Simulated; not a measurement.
# Si: geometry relaxation (part 3 of 3)

Continued. System: Si (slab, 15 atoms in the cell). Method: DFT PBE, scalar-relativistic, plane waves, PAW, no spin polarisation; cutoff 420 eV, 4×5×1 k-mesh, Gaussian smearing of 0.1 eV. The structure derives from an entry of the Crystallography Open Database. The input holds or restrains some coordinates. It belongs to a series of runs on one base structure; here: Si vacancy, atoms relaxed.

Geometry of the input (Å; fractional positions):
```
7.6805  0.0000  0.0000
0.0000  5.4309  0.0000
0.0000  0.0000  23.7604
Si 0.2500  0.0000  0.3788
Si 0.7500  0.0000  0.3788
Si 0.0000  0.2500  0.3788
Si 0.5000  0.2500  0.3788
Si 0.0000  0.5000  0.4596
Si 0.5000  0.5000  0.4596
Si 0.2500  0.7500  0.4596
Si 0.7500  0.7500  0.4596
Si 0.2500  0.0000  0.5404
Si 0.7500  0.0000  0.5404
Si 0.0000  0.2500  0.5404
Si 0.5000  0.2500  0.5404
Si 0.5000  0.5000  0.6212
Si 0.2500  0.7500  0.6212
Si 0.7500  0.7500  0.6212
```

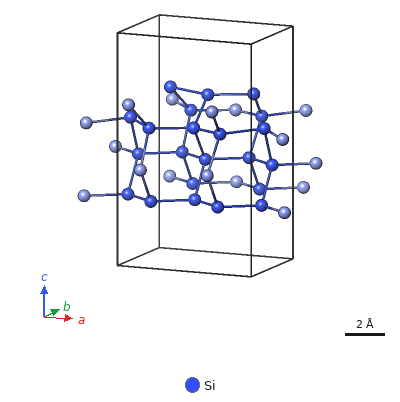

**Figure 1.** The geometry at step 5 of the log (ball-and-stick view of the cell of the calculation, with the vacuum cut short, seen slightly off an axis; neighbours outside the cell are drawn fainter).

## What the program printed, continued
```
--- Per-component energies (eV) ---
  E_band       = -365.251192
  E_kinetic    = 582.616688
  E_local      = -15854.751880  (includes V_loc(G=0)·N_el)
  E_nonlocal   = 387.898721
  E_hartree    = 7618.711043
  E_xc         = -816.647621
  E_vxc        = -685.536616  (∫ρ·V_xc dr)
  E_paw        = -7687.344255  (= ΣΔE_a)
  E_vpaw       = -33.041963  (= ΣTr[D̂ρ^β])
  E_aug_tail   = 0.000099  (compensation charges beyond the density's cutoff)
  E_efield     = 0.000237  (sawtooth field / dipole correction)
  E_vefield    = 0.158665  (∫n·V_field dr)
  E_ewald      = 6241.155083
  E_smearing   = -0.049363  (= −TS)
  E_closure    = -0.000000  (closes the sum)
  Σ components = -9528.411249   (vs F -9528.411249, Δ=0.00e0)
--- Forces (eV/Å), atoms counted from 1 ---
  atom   1  Si     0.01389185     0.84064454     0.14716885
  atom   2  Si    -0.01389185     0.84064454     0.14716885
  atom   3  Si     0.00000000    -0.84764834     0.18579301
  atom   4  Si     0.00000000    -0.82661302     0.09031472
  atom   5  Si     0.00000000     0.03581314    -0.46347364
  atom   6  Si     0.00000000    -0.21600957     0.20268485
  atom   7  Si    -0.27869392     0.09765000    -0.14943858
  atom   8  Si     0.27869392     0.09765000    -0.14943858
  atom   9  Si     0.02619571    -0.02953278     0.00704820
  atom  10  Si    -0.02619571    -0.02953278     0.00704820
  atom  11  Si     0.00000000     0.02443315     0.03341472
  atom  12  Si     0.00000000     0.02478335    -0.00412698
  atom  13  Si     0.00000000    -0.03864819    -0.01899543
  atom  14  Si    -0.01470864     0.01318323    -0.01762395
  atom  15  Si     0.01470864     0.01318323    -0.01762395
  max |Σ_I F_I| component: 7.97e-5 eV/Å
--- Band table (eV; the first three rows and the last of 9) ---
  k-point 0: bands = ["-12.9956", "-11.6031", "-10.9190", "-10.8643", "-9.7959", "-9.5117", "-9.3721", "-8.9720", "-8.6363", "-7.6180", "-7.4224", "-6.9325", "-6.7763", "-6.2760", "-5.2247", "-4.9313", "-4.8286", "-4.3104", "-4.1634", "-4.0485", "-3.9739", "-3.8935", "-3.1811", "-2.9751", "-2.8135", "-2.7037", "-1.9020", "-1.8173", "-1.7540", "-1.6776", "-1.1569", "-0.8456", "-0.6698", "-0.5349", "-0.2761", "0.3992", "0.4719", "0.6191", "0.7691", "1.1988", "1.3202", "1.6214", "1.6881", "1.7216", "1.9009"]
  k-point 1: bands = ["-12.8241", "-11.4598", "-10.8193", "-10.7758", "-10.2977", "-9.8731", "-9.4202", "-9.2705", "-7.7255", "-7.5996", "-7.4622", "-7.4047", "-7.1943", "-6.7369", "-5.1493", "-4.4383", "-4.4328", "-4.2999", "-4.2135", "-4.1085", "-3.7854", "-3.4104", "-3.1725", "-3.1611", "-2.7273", "-2.6960", "-1.9042", "-1.6264", "-1.5117", "-1.3834", "-1.0842", "-0.9793", "-0.8113", "-0.7305", "-0.3146", "0.0821", "0.5936", "0.6054", "0.7402", "1.2706", "1.5166", "1.9597", "2.0502", "2.2725", "2.3310"]
  k-point 2: bands = ["-12.3355", "-11.3817", "-11.0528", "-10.6213", "-10.5944", "-10.4257", "-9.2275", "-9.1002", "-8.1934", "-8.0467", "-7.8757", "-7.5200", "-7.0350", "-6.6024", "-5.1605", "-4.5172", "-4.4129", "-4.0407", "-3.9633", "-3.9054", "-3.5385", "-3.3474", "-2.8869", "-2.5210", "-2.5171", "-2.3710", "-2.3702", "-1.6599", "-1.5727", "-1.3552", "-1.3474", "-1.0952", "-0.4902", "-0.4410", "-0.3545", "0.3014", "0.8955", "0.9954", "1.2093", "1.5131", "1.6800", "2.0232", "2.1403", "2.1483", "2.3236"]
  k-point 8: bands = ["-11.8495", "-11.7798", "-10.9804", "-10.8542", "-10.5670", "-10.4453", "-9.9933", "-9.7879", "-7.1811", "-7.1541", "-7.0087", "-6.8582", "-6.2570", "-6.0586", "-5.9928", "-5.3842", "-4.8120", "-4.7907", "-4.4738", "-4.4142", "-3.7924", "-3.7772", "-3.3173", "-3.3045", "-2.7837", "-2.7341", "-2.3971", "-2.2217", "-1.3505", "-1.2733", "-0.9856", "-0.9455", "-0.4908", "0.2781", "0.3055", "1.2171", "1.3336", "1.5546", "1.8360", "2.0767", "2.1265", "2.3775", "2.4840", "2.7437", "2.9504"]
--- Relaxed structure (9 steps of the walk, 9 accepted, 0 SCFs on fresh bases) ---
  F+E_penalty+E_count = -9528.41124929 eV   max|allowed force component| = 3.865e-2 eV/Å
  atoms:
    - { symbol: Si, position: [0.25, 0.0, 0.37878179069999995] }
    - { symbol: Si, position: [0.75, 0.0, 0.37878179069999995] }
    - { symbol: Si, position: [0.0, 0.24999999999999997, 0.37878179069999995] }
    - { symbol: Si, position: [0.5, 0.24999999999999997, 0.37878179069999995] }
    - { symbol: Si, position: [0.0, 0.49999999999999994, 0.45959393019999994] }
    - { symbol: Si, position: [0.5, 0.49999999999999994, 0.45959393019999994] }
    - { symbol: Si, position: [0.25, 0.7499999999999999, 0.45959393019999994] }
    - { symbol: Si, position: [0.75, 0.7499999999999999, 0.45959393019999994] }
    - { symbol: Si, position: [0.232036602306471, -0.0013975450565608513, 0.5425718994471701] }
    - { symbol: Si, position: [0.7679633976935291, -0.0013975450565608513, 0.5425718994471701] }
    - { symbol: Si, position: [0.0, 0.3113035799131295, 0.5482351543620272] }
    - { symbol: Si, position: [0.5, 0.2147813957134602, 0.5397509358740162] }
    - { symbol: Si, position: [0.5, 0.5782788862726651, 0.5920602695686543] }
    - { symbol: Si, position: [0.1907696112533679, 0.6438918534145605, 0.6011988316657032] }
    - { symbol: Si, position: [0.809230388746632, 0.6438918534145605, 0.6011988316657032] }
```

## Trajectory as extended XYZ (Å, eV, eV/Å), 7 of the 9 frames kept, from step=1 to step=9
```
15
Lattice="7.6805 0.0000 0.0000 0.0000 5.4309 0.0000 0.0000 0.0000 23.7604" Properties=species:S:1:pos:R:3:forces:R:3 step=1 energy=-9527.02081
Si    1.9201    0.0000    9.0000    0.0191   0.5148   0.0565
Si    5.7604    0.0000    9.0000   -0.0191   0.5148   0.0565
Si    0.0000    1.3577    9.0000    0.0000  -0.7297   0.2998
Si    3.8403    1.3577    9.0000    0.0000  -0.4171   0.1463
Si    0.0000    2.7155   10.9201    0.0000  -0.0198  -0.0941
Si    3.8403    2.7155   10.9201    0.0000   0.1576  -0.3281
Si    1.9201    4.0732   10.9201   -0.0092  -0.0988  -0.3310
Si    5.7604    4.0732   10.9201    0.0092  -0.0988  -0.3310
Si    1.9201    0.0000   12.8403   -0.0293   0.2251   0.1139
Si    5.7604    0.0000   12.8403    0.0293   0.2251   0.1139
Si    0.0000    1.3577   12.8403    0.0000   0.4054   0.1058
Si    3.8403    1.3577   12.8403    0.0000  -0.1984   0.3247
Si    3.8403    2.7155   14.7604    0.0000   0.0901  -0.3979
Si    1.9201    4.0732   14.7604   -0.2865  -0.2850   0.1322
Si    5.7604    4.0732   14.7604    0.2865  -0.2850   0.1322
15
Lattice="7.6805 0.0000 0.0000 0.0000 5.4309 0.0000 0.0000 0.0000 23.7604" Properties=species:S:1:pos:R:3:forces:R:3 step=2 energy=-9527.25922
Si    1.9201    0.0000    9.0000    0.0095   0.5934   0.0944
Si    5.7604    0.0000    9.0000   -0.0095   0.5934   0.0944
Si    0.0000    1.3577    9.0000    0.0000  -0.7728   0.2586
Si    3.8403    1.3577    9.0000    0.0000  -0.4650   0.0988
Si    0.0000    2.7155   10.9201    0.0000  -0.0180  -0.1985
Si    3.8403    2.7155   10.9201    0.0000   0.1231  -0.1646
Si    1.9201    4.0732   10.9201   -0.1005  -0.0219  -0.1902
Si    5.7604    4.0732   10.9201    0.1005  -0.0219  -0.1902
Si    1.8736    0.0050   12.8614    0.0992   0.1083   0.0818
Si    5.8069    0.0050   12.8614   -0.0992   0.1083   0.0818
Si    0.0000    1.4461   12.8980    0.0000   0.3798   0.1934
Si    3.8403    1.3035   12.8249    0.0000  -0.2616   0.3276
Si    3.8403    2.7429   14.6603    0.0000   0.3695  -0.4292
Si    1.8093    3.9649   14.7216   -0.3386  -0.3573  -0.0292
Si    5.8712    3.9649   14.7216    0.3386  -0.3573  -0.0292
15
Lattice="7.6805 0.0000 0.0000 0.0000 5.4309 0.0000 0.0000 0.0000 23.7604" Properties=species:S:1:pos:R:3:forces:R:3 step=4 energy=-9528.01596
Si    1.9201    0.0000    9.0000    0.0192   0.7860   0.1394
Si    5.7604    0.0000    9.0000   -0.0192   0.7860   0.1394
Si    0.0000    1.3577    9.0000    0.0000  -0.8440   0.2251
Si    3.8403    1.3577    9.0000    0.0000  -0.7162   0.0845
Si    0.0000    2.7155   10.9201    0.0000  -0.0014  -0.2187
Si    3.8403    2.7155   10.9201    0.0000  -0.0627   0.1802
Si    1.9201    4.0732   10.9201   -0.2574   0.1095  -0.0412
Si    5.7604    4.0732   10.9201    0.2574   0.1095  -0.0412
Si    1.8203    0.0196   12.8903   -0.0149  -0.1579   0.1730
Si    5.8602    0.0196   12.8903    0.0149  -0.1579   0.1730
Si    0.0000    1.6077   13.0092    0.0000   0.4792   0.1489
Si    3.8403    1.2290   12.8380    0.0000  -0.0051   0.1967
Si    3.8403    2.9573   14.3946    0.0000   0.4682  -0.2936
Si    1.5405    3.7309   14.5688   -0.1847  -0.3969  -0.4330
Si    6.1401    3.7309   14.5688    0.1847  -0.3969  -0.4330
15
Lattice="7.6805 0.0000 0.0000 0.0000 5.4309 0.0000 0.0000 0.0000 23.7604" Properties=species:S:1:pos:R:3:forces:R:3 step=5 energy=-9528.30420
Si    1.9201    0.0000    9.0000    0.0266   0.8407   0.1607
Si    5.7604    0.0000    9.0000   -0.0266   0.8407   0.1607
Si    0.0000    1.3577    9.0000    0.0000  -0.8515   0.2188
Si    3.8403    1.3577    9.0000    0.0000  -0.7795   0.0950
Si    0.0000    2.7155   10.9201    0.0000  -0.0037  -0.2373
Si    3.8403    2.7155   10.9201    0.0000  -0.1899   0.2606
Si    1.9201    4.0732   10.9201   -0.2769   0.1991   0.0170
Si    5.7604    4.0732   10.9201    0.2769   0.1991   0.0170
Si    1.8039    0.0240   12.9066   -0.0984  -0.2540   0.0760
Si    5.8767    0.0240   12.9066    0.0984  -0.2540   0.0760
Si    0.0000    1.6873   13.0550    0.0000   0.2353  -0.0187
Si    3.8403    1.2201   12.8667    0.0000   0.1156   0.0824
Si    3.8403    3.0505   14.3200    0.0000   0.1620  -0.1816
Si    1.4453    3.6055   14.4511   -0.0720  -0.1299  -0.3639
Si    6.2352    3.6055   14.4511    0.0720  -0.1299  -0.3639
15
Lattice="7.6805 0.0000 0.0000 0.0000 5.4309 0.0000 0.0000 0.0000 23.7604" Properties=species:S:1:pos:R:3:forces:R:3 step=6 energy=-9528.39634
Si    1.9201    0.0000    9.0000    0.0294   0.8573   0.1545
Si    5.7604    0.0000    9.0000   -0.0294   0.8573   0.1545
Si    0.0000    1.3577    9.0000    0.0000  -0.8585   0.2031
Si    3.8403    1.3577    9.0000    0.0000  -0.8049   0.0843
Si    0.0000    2.7155   10.9201    0.0000   0.0253  -0.4692
Si    3.8403    2.7155   10.9201    0.0000  -0.2479   0.2451
Si    1.9201    4.0732   10.9201   -0.2629   0.1254  -0.1229
Si    5.7604    4.0732   10.9201    0.2629   0.1254  -0.1229
Si    1.7850   -0.0085   12.8941    0.0525   0.0282  -0.0223
Si    5.8955   -0.0085   12.8941   -0.0525   0.0282  -0.0223
Si    0.0000    1.7001   13.0342    0.0000  -0.1619  -0.1148
Si    3.8403    1.1980   12.8578    0.0000  -0.0408   0.0107
Si    3.8403    3.0944   14.2140    0.0000   0.0304  -0.0606
Si    1.3930    3.5077   14.2907    0.1123   0.0185   0.0413
Si    6.2875    3.5077   14.2907   -0.1123   0.0185   0.0413
15
Lattice="7.6805 0.0000 0.0000 0.0000 5.4309 0.0000 0.0000 0.0000 23.7604" Properties=species:S:1:pos:R:3:forces:R:3 step=8 energy=-9528.40796
Si    1.9201    0.0000    9.0000    0.0173   0.8494   0.1486
Si    5.7604    0.0000    9.0000   -0.0173   0.8494   0.1486
Si    0.0000    1.3577    9.0000    0.0000  -0.8621   0.1875
Si    3.8403    1.3577    9.0000    0.0000  -0.8151   0.0878
Si    0.0000    2.7155   10.9201    0.0000   0.0361  -0.4835
Si    3.8403    2.7155   10.9201    0.0000  -0.2344   0.2090
Si    1.9201    4.0732   10.9201   -0.2547   0.0809  -0.1604
Si    5.7604    4.0732   10.9201    0.2547   0.0809  -0.1604
Si    1.7956   -0.0182   12.8927    0.0024  -0.0078   0.0120
Si    5.8850   -0.0182   12.8927   -0.0024  -0.0078   0.0120
Si    0.0000    1.6595   13.0076    0.0000   0.0418   0.0426
Si    3.8403    1.1840   12.8408    0.0000  -0.0074   0.0001
Si    3.8403    3.1165   14.1420    0.0000   0.0095  -0.0191
Si    1.4246    3.4927   14.2875    0.0350  -0.0067  -0.0123
Si    6.2559    3.4927   14.2875   -0.0350  -0.0067  -0.0123
15
Lattice="7.6805 0.0000 0.0000 0.0000 5.4309 0.0000 0.0000 0.0000 23.7604" Properties=species:S:1:pos:R:3:forces:R:3 step=9 energy=-9528.41125
Si    1.9201    0.0000    9.0000    0.0139   0.8406   0.1472
Si    5.7604    0.0000    9.0000   -0.0139   0.8406   0.1472
Si    0.0000    1.3577    9.0000    0.0000  -0.8476   0.1858
Si    3.8403    1.3577    9.0000    0.0000  -0.8266   0.0903
Si    0.0000    2.7155   10.9201    0.0000   0.0358  -0.4635
Si    3.8403    2.7155   10.9201    0.0000  -0.2160   0.2027
Si    1.9201    4.0732   10.9201   -0.2787   0.0977  -0.1494
Si    5.7604    4.0732   10.9201    0.2787   0.0977  -0.1494
Si    1.7822   -0.0076   12.8917    0.0262  -0.0295   0.0070
Si    5.8983   -0.0076   12.8917   -0.0262  -0.0295   0.0070
Si    0.0000    1.6907   13.0263    0.0000   0.0244   0.0334
Si    3.8403    1.1665   12.8247    0.0000   0.0248  -0.0041
Si    3.8403    3.1406   14.0676    0.0000  -0.0386  -0.0190
Si    1.4652    3.4969   14.2847   -0.0147   0.0132  -0.0176
Si    6.2153    3.4969   14.2847    0.0147   0.0132  -0.0176
```

## Key numbers

```json
{"quantity": "outcome", "value": "converged under the restraints of the input"}
{"quantity": "electrons treated", "value": "60"}
{"quantity": "free energy", "value": "−9528.4112 eV"}
{"quantity": "work function, top face", "value": "4.54 eV"}
{"quantity": "work function, bottom face", "value": "4.76 eV"}
{"quantity": "Fermi energy", "value": "−1.328 eV"}
{"quantity": "gap on the k-point mesh", "value": "none (metallic)"}
{"quantity": "final volume", "value": "991.10 Å³"}
{"quantity": "work function (upper face)", "value": "4.54 eV"}
{"quantity": "largest force (length of the vector) at the end, held atoms and coordinates included", "value": "0.868 eV/Å"}
{"quantity": "hardware", "value": "2 threads of Intel Xeon @ 2.50GHz (Skylake/Cascade Lake), 64 GiB of memory available, shared host"}
{"quantity": "wall time", "value": "3.9 min (CPU time 7.6 min)"}
{"quantity": "peak memory", "value": "1.2 GiB"}
```
